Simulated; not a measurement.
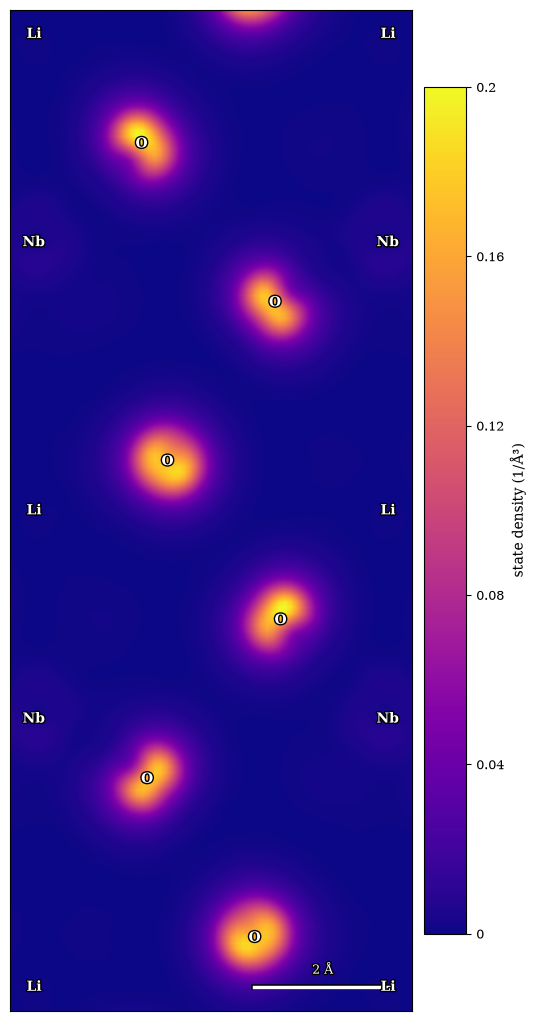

*LiNbO$_{3}$. Density of the Kohn–Sham states from −0.6 to 0.0 eV about the valence-band maximum (the top of the valence band), scaled to one electron a cell: a map on the (010) plane of the conventional cell.*

Space group R3c.

These are results of DFT r2SCAN, scalar-relativistic, plane waves, PAW, not measurements.

In a PAW calculation such maps are meaningful between the atoms, not at the nuclei.

Q: Describe these states.

A: Projected on a minimal set of atomic orbitals (Löwdin), they are O 2p (over 95 %). In space (atomic cells sized by Bader volumes) the density divides as O over 95 %, Nb little and Li little.

Cost: of two timed runs behind this (inputs of 10 atoms), the shorter needed 15 s of wall time and the longer 48 s, on 2 threads of AMD EPYC 7R43 (Zen 3). The hosts were shared with other jobs. The program was a development build.
